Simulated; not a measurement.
# Co2Ge: what the electrons do

Space group P6_3/mmc; the calculation finds a residual pressure of about −8 GPa at this fixed cell; computed without spin polarisation. The cell comes from a database of computed structures, not from a measurement.

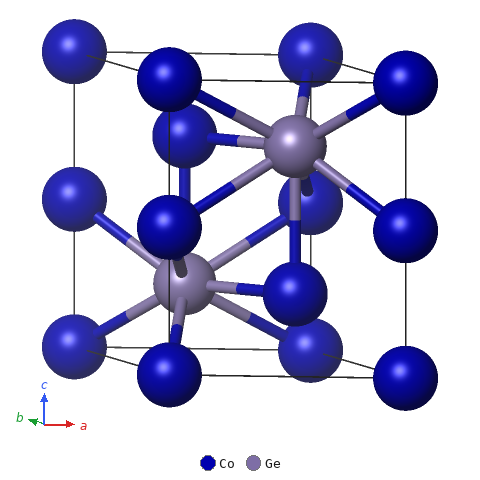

The conventional cell.

```
CELL_PARAMETERS angstrom
4.00528 0.00000 0.00000
-2.00264 3.46867 0.00000
0.00000 0.00000 5.01505
ATOMIC_POSITIONS crystal
Co 0.66667 0.33333 0.25000
Co 0.00000 0.00000 0.50000
Co 0.00000 0.00000 0.00000
Co 0.33333 0.66667 0.75000
Ge 0.33333 0.66667 0.25000
Ge 0.66667 0.33333 0.75000
```

The calculation used DFT r2SCAN, scalar-relativistic, plane waves, PAW.

Core electrons are frozen (PAW), so the maps are meaningful between the atoms, not at the nuclei.

### 1. Bonding charge

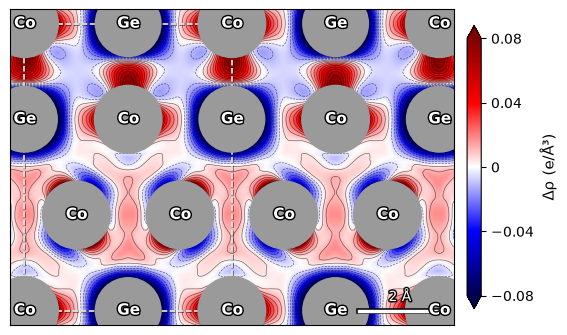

Bonding charge density, ρ(crystal) − Σ ρ(neutral atoms): a map on the (110) plane of the conventional cell, with grey discs over the atomic cores. Cores are masked to 0.8 Å (Co) and 0.8 Å (Ge).

**Where does charge go when the atoms form this crystal?**

Co–Ge (2.31 Å): Δρ is +0.06 e/Å³ at the midpoint.
- Co–Co (2.51 Å): Δρ is +0.018 e/Å³ at the midpoint.
- Over the whole cell, outside the masked cores, the largest gain lies at the edge of the masked core of Co, and the largest loss lies at the edge of the masked core of Ge.
- In all about 0.14 e an atom is rearranged against the free atoms.
- Bader charges: Co −0.18 to +0.08 and Ge +0.11 e. Among metals such charges hang on how the charge between the atoms is shared out.

### 2. One group of states

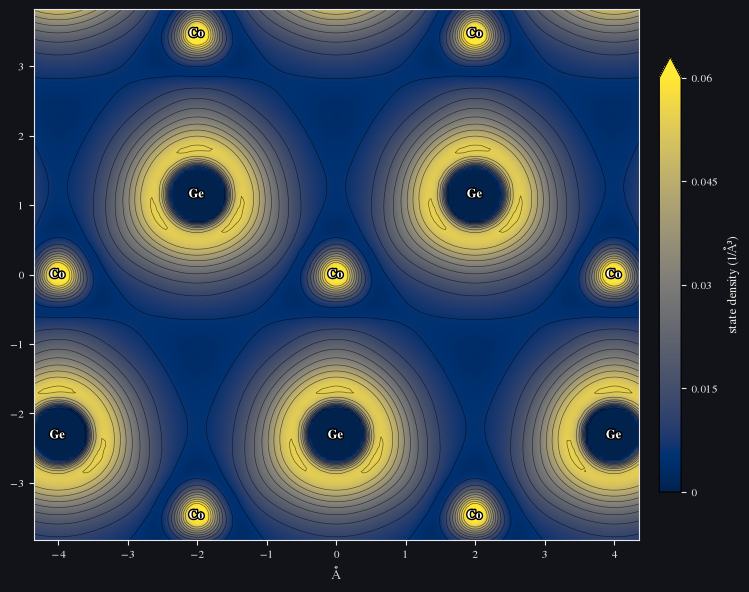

Density of the Kohn–Sham states from −13.2 to −8.8 eV about the Fermi level (a separate group of bands), scaled to one electron a cell: a map on the (001) plane of the conventional cell.

**Which atoms and orbitals make up these states?**

Löwdin projections on the PAW files' atomic orbitals give Ge 4s (60 %), Co 4s (20 %) and Co 3d (10 %).
- In space (atomic cells sized by Bader volumes) the density divides as Ge about 60 % and Co about 40 %.
- It nearly vanishes midway along the shortest Co–Co contact.
- The group holds 4 electrons when full, in the cell of the calculation (6 atoms).

### 3. Change of volume

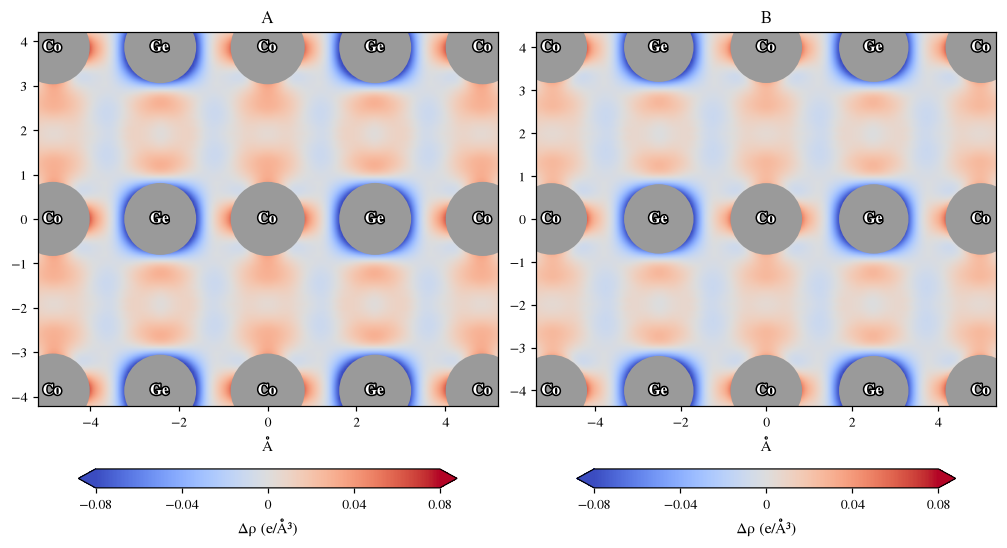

Co2Ge: deformation density on the (11̄0) plane of the conventional cell at two volumes, with the same fractional coordinates and one colour scale. Grey discs cover the cores. Panel A has 90 % of the volume of panel B.

**What changes between the database cell and the scaled one?**

The pressure is −8 GPa in B and 18 GPa in A. The rearranged charge is 0.14 e an atom in B and 0.14 e in A.

### 4. Putting it together

The two pressures give a mean stiffness −ΔP/Δln V of about 245 GPa over this range, with the atoms held at their fractional positions.

Run times: 110 s (base cell), 67 s (state densities) and 100 s (scaled cell), on 2 threads of Arm Neoverse N1 (shared host).
